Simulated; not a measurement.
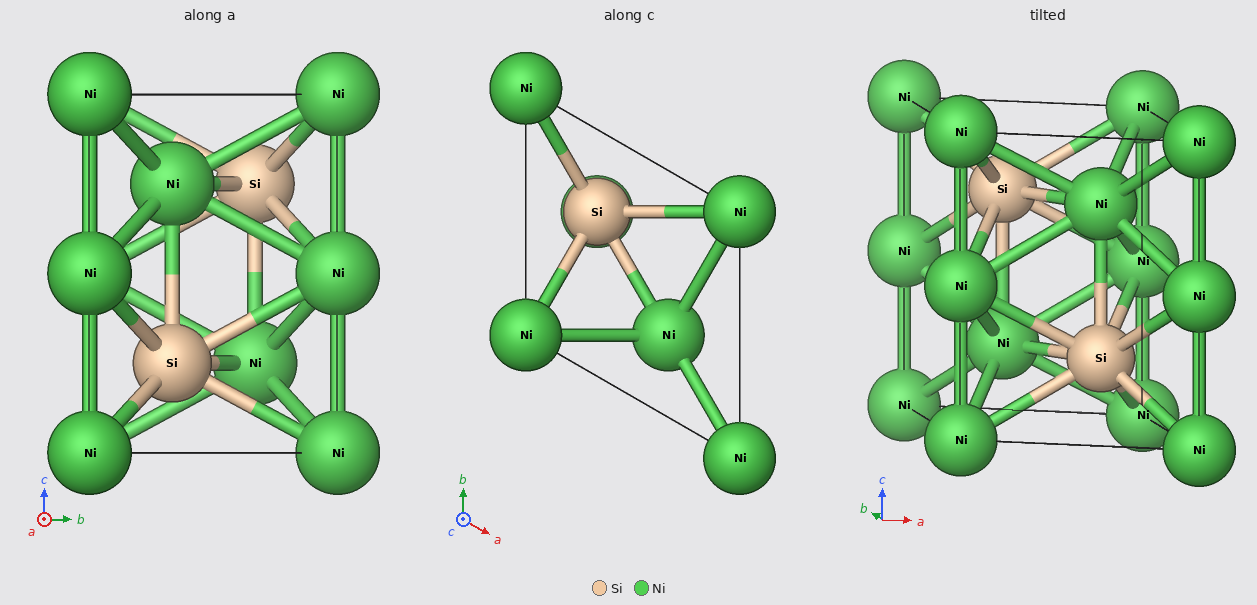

Ball-and-stick representation of a periodic structure, projected along the a axis, along the c axis and slightly off an axis. The edges of the conventional unit cell are marked.

Contacts drawn as bonds: Ni–Ni up to 2.54 Å, Ni–Si up to 2.85 Å (cut-off distances).

Question: Read off the composition.

Answer: SiNi2. The cell holds 2 Si, 4 Ni, counting shared atoms by their share.

Question: Identify the space group.

Answer: P6_3/mmc (No. 194), with Si on 2d, Ni on 2a and Ni on 2c.

Question: What kind of network do the bonds form?

Answer: The bonds build a three-dimensional framework.

The cell started as a structure as deposited in the Crystallography Open Database. It was relaxed with DFT PBEsol, scalar-relativistic, plane waves, PAW under a constraint or pressure on the cell, so some stress remains.

At this level of theory the cell isn't at rest (compressed, at 60 GPa), so its distances can differ from those at equilibrium, the more so the softer the solid.

Timing: the run behind this (6 atoms in its input) took 60 s (wall time) on one thread of Arm Neoverse V2, with a peak memory of 0.46 GiB. The command was `dft run input.yaml --threads 1 --pin off --max-ram 2560MiB --backend cpu --events-out ev --progress --plain --runs-dir out`. The host was shared, and the program was a development build.
